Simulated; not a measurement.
# Run report: Al$_{8}$P$_{8}$CO, single-point calculation

Al$_{8}$P$_{8}$CO (slab, 18 atoms in the cell), computed with DFT PBE, scalar-relativistic, plane waves, PAW, PAW set soft_1, no spin polarisation.

The structure derives from an entry of the Crystallography Open Database. Figures and captions count atoms from 1; the log counts them from 0 in places.

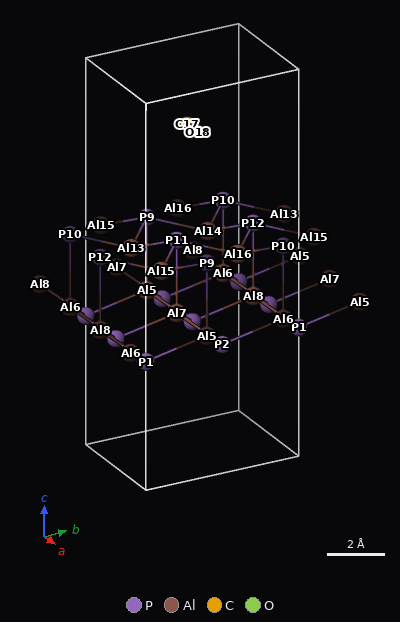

The input geometry (ball-and-stick view of the cell of the calculation, with the vacuum cut short, seen slightly off an axis; neighbours outside the cell are drawn fainter; atoms are numbered from 1 in the order of the input). An atom can appear more than once, as a periodic image.

Key numbers:

| quantity | value |
| --- | --- |
| outcome | converged |
| electrons treated | 74 |
| free energy | −11164.2408 eV |
| work function, top face | 4.94 eV |
| work function, bottom face | 5.87 eV |
| Fermi energy | −1.980 eV |
| gap on the k-point mesh | 0.74 eV |
| work function (upper face) | 4.94 eV |
| largest force (length of the vector) | 10.861 eV/Å |
| hardware | 1 thread of Arm Neoverse N1, 24 GiB of memory available, shared host |
| wall time | 5.4 min |
| peak memory | 1.4 GiB |

The program warns: the exchange-correlation potential is rough where the density is thin.

Input:
```yaml
crystal:
  lattice:
    - [7.7873963424, 0.0, 0.0]
    - [-3.8936981712, 6.7440830618, 0.0]
    - [0.0, 0.0, 21.4407122393]
  atoms:
    - { symbol: P, position: [0.0, 0.0, 0.1865609666] }
    - { symbol: P, position: [0.0, 0.5, 0.1865609666] }
    - { symbol: P, position: [0.5, 0.0, 0.1865609666] }
    - { symbol: P, position: [0.5, 0.5, 0.1865609666] }
    - { symbol: Al, position: [0.1666666667, 0.3333333333, 0.2236305286] }
    - { symbol: Al, position: [0.1666666667, 0.8333333333, 0.2236305286] }
    - { symbol: Al, position: [0.6666666667, 0.3333333333, 0.2236305286] }
    - { symbol: Al, position: [0.6666666667, 0.8333333333, 0.2236305286] }
    - { symbol: P, position: [0.1666666667, 0.3333333333, 0.3470366169] }
    - { symbol: P, position: [0.1666666667, 0.8333333333, 0.3470366169] }
    - { symbol: P, position: [0.6666666667, 0.3333333333, 0.3470366169] }
    - { symbol: P, position: [0.6666666667, 0.8333333333, 0.3470366169] }
    - { symbol: Al, position: [0.3333333333, 0.1666666667, 0.3173942049] }
    - { symbol: Al, position: [0.3333333333, 0.6666666667, 0.3173942049] }
    - { symbol: Al, position: [0.8333333333, 0.1666666667, 0.3173942049] }
    - { symbol: Al, position: [0.8333333333, 0.6666666667, 0.3173942049] }
    - { symbol: C, position: [0.4159539375, 0.5, 0.5149414868] }
    - { symbol: O, position: [0.5840460625, 0.5, 0.5149414868] }
basis:
  ecutwfc: 420
kpoints:
  mp_grid: { grid: [6, 6, 1] }
hamiltonian:
  xc: pbe
  pseudopotentials: { kind: paw, paw: { folder: soft_1 } }
scf:
  occupations: { method: gaussian, width: 0.05 }
output:
  forces: true
  eigenvalues: true
  write_density: true
  write_potential: true
  elf: true
  volumetric_format: npy
efield:
  axis: 3
  dipole_correction: true
  ramp_width: 0.04
```

Launched with:
```bash
dft run input.yaml --threads 1 --pin off --max-ram 3072MiB --backend cpu --events-out ev --progress --plain --runs-dir out
```

Log:
```
Engine: dft, aarch64-unknown-linux-gnu
Pseudopotentials: kind: paw
Pseudopotential: P, paw, valence charge 5, recommended cutoff 420 eV (normal), [file]
Pseudopotential: Al, paw, valence charge 3, recommended cutoff 420 eV (normal), [file]
Pseudopotential: C, paw, valence charge 4, recommended cutoff 420 eV (normal), [file]
Pseudopotential: O, paw, valence charge 6, recommended cutoff 420 eV (normal), [file]
Functional definition: PBE
  parameter kappa = 0.804
  parameter beta = 0.06672455060314922
  exchange = pbe_x(kappa = kappa, mu = beta*pi^2/3)
  correlation = pbe_c(beta = beta)
Crystal: 18 atoms, lattice volume = 1126.042 Å³
Basis set: ecut = 420 eV, 21977 PW (Γ), exchange–correlation on 108×108×288 points (8 copies of the dense FFT grid, shifted against one another)
Bands: 55, of which v1, the nominal top of the filled ones, is band 37 counted from 1 (36 counted from 0)
Symmetry: 1 space group operations
Space group: P1 (ITA 1), of the structure as read, at distance tolerance 1.0e-4 Å
k-points: 20 of 36 (time reversal used)
Non-local potential: P, projectors of the file, l = 0: 2, l = 1: 2, l = 2: 1
Non-local potential: Al, projectors of the file, l = 0: 2, l = 1: 2, l = 2: 1
Non-local potential: C, projectors of the file, l = 0: 2, l = 1: 2, l = 2: 1
Non-local potential: O, projectors of the file, l = 0: 2, l = 1: 2, l = 2: 1
PAW form: soft (Blöchl's): semilocal exchange-correlation on the pseudo side does not see the compensation charge
PAW one-centre angular grid: P, 110 points (default); XC on 64 Gauss nodes
PAW one-centre angular grid: Al, 110 points (default); XC on 64 Gauss nodes
PAW one-centre angular grid: C, 110 points (default); XC on 64 Gauss nodes
PAW one-centre angular grid: O, 110 points (default); XC on 64 Gauss nodes
Initial wavefunctions: pseudopotential atomic-orbital guess
Functional: x = pbe(κ = 0.804, μ = 0.2195149727645171), c = pbe(β = 0.06672455060314922)
SCF iter   1: F=—  HF=-11168.084962 eV  |F-HF|=—  |Δ(HF+E_count)|=         —  Δρ=2.94e-2  dr2=1.50e1  ethr=3.10e-3  p=-0.000 e·Å  D=-8.75e-8 V/Å  ΔV_dip=0.00 eV  dr2_dipole=6.53e-1  V_vac-E_F(+/−)=6.88/6.88 eV  ⟨swp⟩=9.6  Hψ=6506  notcnv=0  defer=45
efield: sawtooth ramp at fractional position 0.8308 (placed from the atoms, in the widest stretch of the axis that holds none; the zero of the levels goes with the place), width 0.0400; the density the first Hamiltonian is built on has a dipole p = -0.000 e·Å; the dipole correction subtracts the counter field D = -8.75e-8 V/Å, which shifts the + side's vacuum level by +0.00 eV against the − side's; the planar-averaged density in the ramp window peaks in size at 1.5e-7 e/Å³
preconditioner: auto → Resta (q_TF=auto, 1.733 Å⁻¹)  ε∞=2.3  [insulator: Δε(μ)=1.396 eV  Ē_g=8.147 eV  σ=0.050 eV  W_gap=1.00  n_scr=94 (ndim 8)  ℏωp=9.4 eV  f_vac=0.578  D(μ)=0.00/eV (n_scr^D=0)  ε∞_Penn≈2.3  vacuum switching on, ρ_ref=4.8e-3 e/Å³]
SCF iter   2: F=—  HF=-11165.637111 eV  |F-HF|=—  |Δ(HF+E_count)|=    2.45e0  Δρ=2.11e-2  dr2=9.56e0  ethr=3.10e-3  p=0.638 e·Å  D=1.03e-1 V/Å  ΔV_dip=-2.20 eV  dr2_dipole=1.45e0  V_vac-E_F(+/−)=4.87/7.07 eV  ⟨swp⟩=3.9  Hψ=2361  notcnv=0  defer=228
SCF iter   3: F=—  HF=-11164.885289 eV  |F-HF|=—  |Δ(HF+E_count)|=   7.52e-1  Δρ=1.27e-2  dr2=4.25e0  ethr=3.10e-3  p=-0.015 e·Å  D=-2.34e-3 V/Å  ΔV_dip=0.05 eV  dr2_dipole=7.66e-1  V_vac-E_F(+/−)=5.99/5.94 eV  ⟨swp⟩=3.9  Hψ=2303  notcnv=0  defer=230
SCF iter   4: F=—  HF=-11164.344678 eV  |F-HF|=—  |Δ(HF+E_count)|=   5.41e-1  Δρ=6.64e-3  dr2=6.75e-1  ethr=3.10e-3  p=0.223 e·Å  D=3.58e-2 V/Å  ΔV_dip=-0.77 eV  dr2_dipole=3.24e-2  V_vac-E_F(+/−)=5.25/6.01 eV  ⟨swp⟩=2.8  Hψ=1429  notcnv=0  defer=227
SCF iter   5: F=—  HF=-11164.253035 eV  |F-HF|=—  |Δ(HF+E_count)|=   9.16e-2  Δρ=2.37e-3  dr2=1.24e-1  ethr=9.12e-4  p=0.231 e·Å  D=3.71e-2 V/Å  ΔV_dip=-0.79 eV  dr2_dipole=2.17e-2  V_vac-E_F(+/−)=5.11/5.91 eV  ⟨swp⟩=2.2  Hψ=1724  notcnv=0  defer=231
SCF iter   6: F=—  HF=-11164.239944 eV  |F-HF|=—  |Δ(HF+E_count)|=   1.31e-2  Δρ=5.76e-4  dr2=5.53e-3  ethr=1.67e-4  p=0.282 e·Å  D=4.53e-2 V/Å  ΔV_dip=-0.97 eV  dr2_dipole=4.83e-4  V_vac-E_F(+/−)=4.95/5.92 eV  ⟨swp⟩=2.4  Hψ=1968  notcnv=0  defer=235
SCF iter   7: F=—  HF=-11164.240254 eV  |F-HF|=—  |Δ(HF+E_count)|=   3.09e-4  Δρ=2.00e-4  dr2=5.55e-4  ethr=7.48e-6  p=0.274 e·Å  D=4.41e-2 V/Å  ΔV_dip=-0.94 eV  dr2_dipole=5.71e-8  V_vac-E_F(+/−)=4.95/5.90 eV  ⟨swp⟩=2.0  Hψ=1338  notcnv=0  defer=235
SCF iter   8: F=—  HF=-11164.240586 eV  |F-HF|=—  |Δ(HF+E_count)|=   3.33e-4  Δρ=8.00e-5  dr2=1.05e-4  ethr=7.49e-7  p=0.275 e·Å  D=4.41e-2 V/Å  ΔV_dip=-0.95 eV  dr2_dipole=1.22e-5  V_vac-E_F(+/−)=4.93/5.88 eV  ⟨swp⟩=2.0  Hψ=1524  notcnv=0  defer=235
SCF iter   9: F=—  HF=-11164.240608 eV  |F-HF|=—  |Δ(HF+E_count)|=   2.11e-5  Δρ=1.67e-5  dr2=4.13e-6  ethr=1.42e-7  p=0.273 e·Å  D=4.38e-2 V/Å  ΔV_dip=-0.94 eV  dr2_dipole=7.56e-9  V_vac-E_F(+/−)=4.94/5.88 eV  ⟨swp⟩=2.0  Hψ=1442  notcnv=0  defer=235
SCF iter  10: F=—  HF=-11164.240803 eV  |F-HF|=—  |Δ(HF+E_count)|=   1.95e-4  Δρ=3.49e-6  dr2=3.05e-7  ethr=5.58e-9  p=0.273 e·Å  D=4.38e-2 V/Å  ΔV_dip=-0.94 eV  dr2_dipole=3.15e-10  V_vac-E_F(+/−)=4.94/5.87 eV  ⟨swp⟩=2.0  Hψ=1593  notcnv=0  defer=235
SCF iter  11: F=—  HF=-11164.240803 eV  |F-HF|=—  |Δ(HF+E_count)|=   1.65e-8  Δρ=1.72e-6  dr2=1.05e-7  ethr=1.35e-10  p=0.273 e·Å  D=4.38e-2 V/Å  ΔV_dip=-0.94 eV  dr2_dipole=7.42e-10  V_vac-E_F(+/−)=4.94/5.87 eV  ⟨swp⟩=27.2  Hψ=12602  notcnv=0
SCF iter  12: F=-11164.240803 eV  HF=-11164.240803 eV  |F-HF|=4.74e-9  |Δ(HF+E_count)|=   1.24e-8  Δρ=5.48e-7  dr2=7.34e-9  ethr=1.35e-10  p=0.273 e·Å  D=4.38e-2 V/Å  ΔV_dip=-0.94 eV  dr2_dipole=5.51e-10  V_vac-E_F(+/−)=4.94/5.87 eV  ⟨swp⟩=10.1  Hψ=7081  notcnv=0
SCF 1 converged in 12 iterations: F = -11164.240803 eV  dr2 = 7.34e-9
  greatest PAW one-centre occupation: 0.881 electrons in one spin orbital (limit 2), on the O atom at site 17 (counted from 0), in its partial waves of l = 0
```

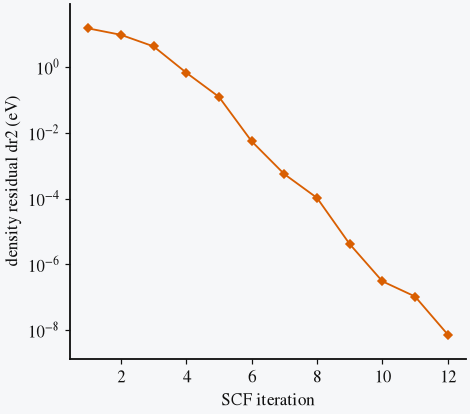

Convergence of the self-consistent field: density residual dr2 against the SCF iteration. The residual falls at every step.

```
WARN: The output density's exchange-correlation potential varies sharply where the density is thin. Do not read a vacuum level from v_tot or v_xc, or from such a field of the output density. On a cell that repeats whose density bears no net charge and no dipole along the vacuum's axis use v_es (v_loc + v_h of the components); under efield.dipole_correction with no amplitude use v_es + v_field, which holds any external_charges[].barrier, or the levels of the report's work_function block, which leave it out; under a non-zero efield.amplitude the vacuum is tilted and has no level; on a cell that repeats and bears such a dipole with no correction it is tilted too, and efield.dipole_correction with no amplitude gives each side of its ramp a level where efield: is served; in a cell that repeats whose density bears a net charge (total_charge, or a fill off its count) it is curved and has none; of a slab under crystal.periodic whose density bears no net charge use v_es, which has a level on each side, short of where the two are joined; of another it falls or rises all the way out and has none; of a slab beside external_charges read slab_vacuum_level instead, which it has where they leave it neutral. The grid or the basis barely resolves most such structure, and the values can differ between equally converged runs; as a rule a tighter scf.convergence.dr2_threshold does not remove it. Where the density itself ripples (under the LDA too) a higher basis.ecutwfc lessens it. The files hold the spikes' plane waves up to the density's cutoff. Files: v_tot_of_output_density and the like, and their columns of v_z.tsv (output.write_potential); v_xc_of_output_density and the like, and their columns of v_comp_z.tsv (output.write_potential_components). Measured: with its Gaussian average of σ = 0.25 Å subtracted twice, the exchange-correlation potential is over 0.1 eV at 965 of the grid points where the equally averaged density (valence and model cores) is under 1e-3 e/Å³, and 0.601 eV at the most among them, at an averaged density of 9.1e-4 e/Å³. The input density's (outcome.potential() and, of a run that writes arrays, v_tot and v_xc) is over 0.1 eV, so measured, at 965 points of its own thin density, 0.601 eV at the most. See output.write_potential in the manual, Limitations
SCF converged after 12 iterations
Free energy (F): -11164.240803 eV
Harris-Foulkes:  -11164.240803 eV  (|F-HF|=4.74e-9)
Internal energy: -11164.240803 eV  (E = F + TS)
E sigma→0 (E₀):  -11164.240803 eV
Fermi energy:    -1.980487 eV
Dipole field:    D = 0.043818 V/Å  (p = 0.272675 e·Å, saw-weighted, corrected)
Work function:   Φ+ = 4.9353 eV   Φ− = 5.8748 eV
Levels:          The Fermi level and band energies are counted from a zero that moves with the ramp; work functions are not
--- Per-component energies (eV) ---
  E_band       = -543.600550
  E_kinetic    = 952.828592
  E_local      = -15380.002731  (includes V_loc(G=0)·N_el)
  E_nonlocal   = 417.106006
  E_hartree    = 7225.802025
  E_xc         = -989.328717
  E_vxc        = -851.328730  (∫ρ·V_xc dr)
  E_paw        = -8480.762950  (= ΣΔE_a)
  E_vpaw       = -137.242231  (= ΣTr[D̂ρ^β])
  E_aug_tail   = 0.000716  (compensation charges beyond the density's cutoff)
  E_efield     = 0.005974  (sawtooth field / dipole correction)
  E_vefield    = 3.433504  (∫n·V_field dr)
  E_ewald      = 5090.110282
  E_smearing   = -0.000000  (= −TS)
  E_closure    = -0.000000  (closes the sum)
  Σ components = -11164.240803   (vs F -11164.240803, Δ=0.00e0)
--- Forces (eV/Å), atoms counted from 1 ---
  atom   1  P     -0.00180739     0.00235591     0.45755954
  atom   2  P      0.00436786    -0.00117515     0.45437082
  atom   3  P      0.00004292    -0.00226976     0.44653817
  atom   4  P     -0.00201942     0.00172267     0.45019009
  atom   5  Al     0.00269087     0.00373327    -0.45493220
  atom   6  Al     0.00751368     0.00180511    -0.43808998
  atom   7  Al    -0.00054295    -0.00629796    -0.42978932
  atom   8  Al    -0.00875437    -0.00046243    -0.44384861
  atom   9  P      0.00870908     0.00167259     0.02263581
  atom  10  P     -0.00193673     0.00146870     0.00299027
  atom  11  P      0.00411923    -0.00343162    -0.00889455
  atom  12  P     -0.00100028     0.00223777     0.00469353
  atom  13  Al     0.01586645    -0.00391912    -0.02140962
  atom  14  Al    -0.00408228     0.01080671    -0.02524576
  atom  15  Al    -0.01801557     0.00051977    -0.01391713
  atom  16  Al     0.00357278    -0.00803728    -0.00413734
  atom  17  C     10.85257456     0.00589564    -0.00746350
  atom  18  O    -10.86130881    -0.00662537     0.00870034
  max |Σ_I F_I| component: 4.95e-5 eV/Å
--- Band table (eV; the first three rows and the last of 20) ---
  k-point 0: bands = ["-23.9456", "-13.9044", "-12.4638", "-12.4559", "-12.4498", "-12.3165", "-11.2747", "-11.1855", "-11.1828", "-11.1791", "-8.2772", "-8.2718", "-8.2681", "-7.5029", "-7.4929", "-7.1756", "-7.1735", "-7.1718", "-6.6587", "-6.3492", "-4.8153", "-4.8138", "-4.8122", "-4.3904", "-4.3816", "-4.3729", "-3.6303", "-3.6297", "-3.3376", "-3.3371", "-3.3367", "-3.0492", "-3.0455", "-3.0416", "-2.9509", "-2.3519", "-2.3519", "-1.6093", "-1.6074", "-1.6052", "-0.5546", "-0.5469", "-0.3039", "0.1532", "0.1594", "0.1657", "0.6134", "1.0663", "1.0725", "1.0866", "1.5257", "1.5264", "2.0710", "2.0747", "2.0987"]
  k-point 1: bands = ["-23.9456", "-13.8378", "-12.6131", "-12.4700", "-12.4685", "-12.2571", "-11.2755", "-11.2746", "-11.1794", "-11.1785", "-8.1836", "-8.1800", "-8.0334", "-7.5017", "-7.4924", "-7.0904", "-7.0888", "-6.9601", "-6.6157", "-6.3467", "-5.1184", "-5.1179", "-4.7558", "-4.5697", "-4.4328", "-4.4309", "-4.1648", "-3.7454", "-3.6975", "-3.6973", "-3.2841", "-2.8907", "-2.8617", "-2.8584", "-2.8525", "-2.8044", "-2.4332", "-1.5109", "-1.2785", "-1.2770", "-0.5501", "-0.5415", "0.0401", "0.1813", "0.4019", "0.4116", "0.8612", "1.1651", "1.3208", "1.3435", "1.4513", "1.7444", "2.1561", "2.1726", "2.1838"]
  k-point 2: bands = ["-23.9456", "-13.6429", "-12.9633", "-12.4950", "-12.4934", "-12.0852", "-11.5225", "-11.2749", "-11.1740", "-11.1730", "-7.9537", "-7.9499", "-7.5108", "-7.4924", "-7.3693", "-6.9245", "-6.9223", "-6.5235", "-6.4992", "-6.3353", "-5.6343", "-5.6335", "-5.1991", "-4.7802", "-4.5875", "-4.5842", "-4.5832", "-4.1643", "-4.1628", "-4.0188", "-3.6980", "-3.1316", "-2.7739", "-2.6522", "-2.6442", "-2.6419", "-2.6405", "-1.1696", "-0.8635", "-0.8542", "-0.5376", "-0.5320", "-0.0216", "0.3543", "1.1066", "1.1775", "1.1913", "1.3754", "1.5361", "1.5503", "1.5798", "2.2227", "2.3110", "2.3404", "2.3484"]
  k-point 19: bands = ["-23.9456", "-13.3430", "-13.3322", "-12.5117", "-12.5004", "-11.8259", "-11.8213", "-11.2750", "-11.1729", "-11.1702", "-7.7953", "-7.7867", "-7.5061", "-7.4916", "-6.8737", "-6.8680", "-6.5981", "-6.5831", "-6.3732", "-6.1125", "-6.0937", "-5.8454", "-5.8414", "-4.7400", "-4.7391", "-4.4999", "-4.4979", "-4.3327", "-4.3218", "-4.3151", "-4.3005", "-2.9047", "-2.9001", "-2.6673", "-2.6547", "-2.5479", "-2.5456", "-0.7680", "-0.7207", "-0.6251", "-0.6066", "-0.5407", "-0.4897", "0.7564", "0.7641", "1.3486", "1.3585", "1.4904", "1.5504", "2.3752", "2.3835", "2.4974", "2.5046", "2.6734", "2.7396"]
```

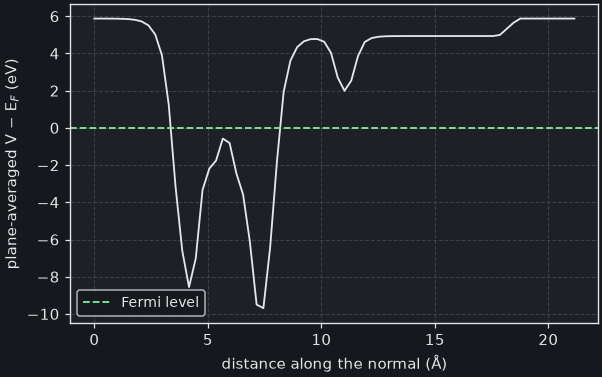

Plane average of the electrostatic potential energy of an electron across the cell, from the Fermi level. The vacuum level lies 4.94 eV above the Fermi level on the upper side and 5.87 eV on the lower.

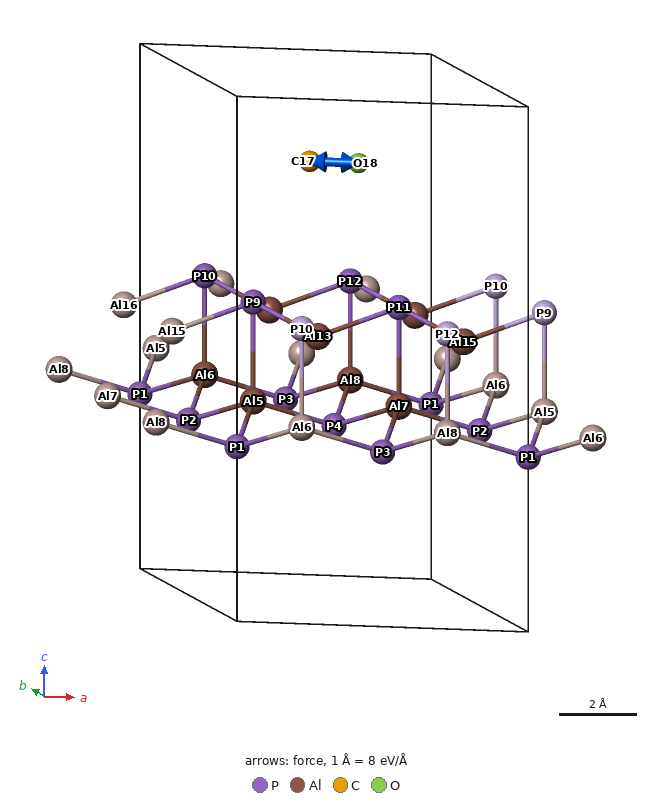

Forces on the atoms as blue arrows (ball-and-stick view of the cell of the calculation, with the vacuum cut short, seen slightly off an axis; neighbours outside the cell are drawn fainter; atoms are numbered from 1 in the order of the input); the smallest are left out. The largest act on O18 (10.86 eV/Å); C17 (10.85 eV/Å). The geometry is not a stationary point of this energy.

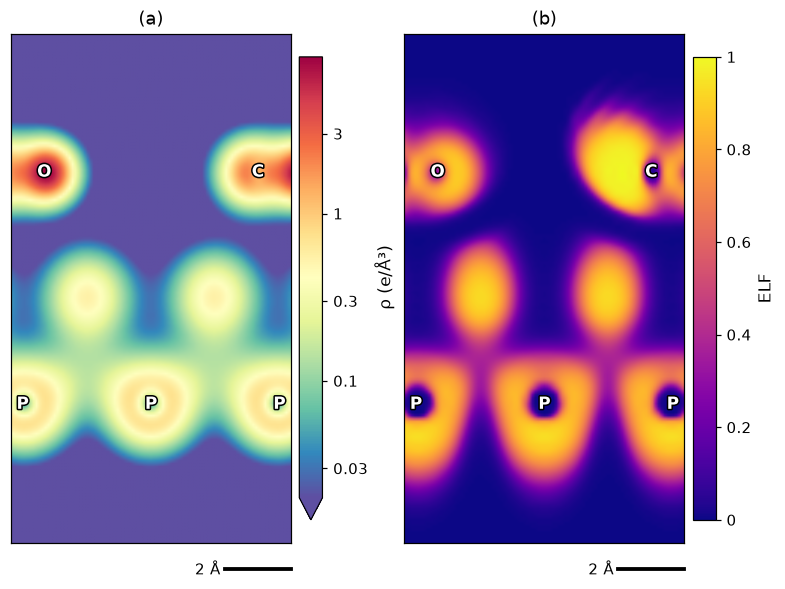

(a) valence charge density (pseudo); (b) ELF on the (010) plane of the calculation cell, a cut from vacuum to vacuum. Atoms in the plane: P, C and O. The density dies away to nearly zero in the vacuum. The fields are those of the smooth PAW valence density.

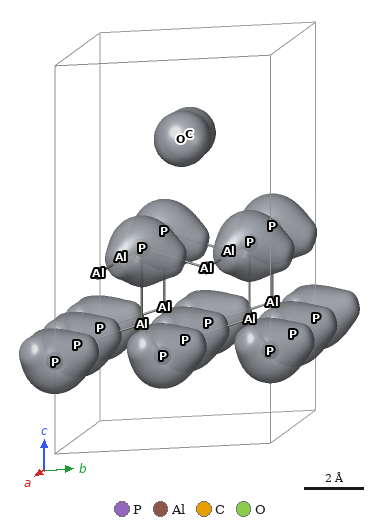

Isosurface of the valence pseudo-density at 0.3 e/Å³ (grey), seen slightly off an axis. Sticks mark near contacts. At this value the density breaks into separate islands; it holds about 55 % of the electrons treated as valence. It is pinched off along the Al–P (2.65 Å) contacts. On the grid the lowest density along these lines, outside the cores, is 2.5 e/Å³ (C–O, 1.31 Å), 0.4 e/Å³ (Al–P, 2.34 Å), 0.37 e/Å³ (Al–P, 2.38 Å) and 0.22 e/Å³ (Al–P, 2.65 Å).
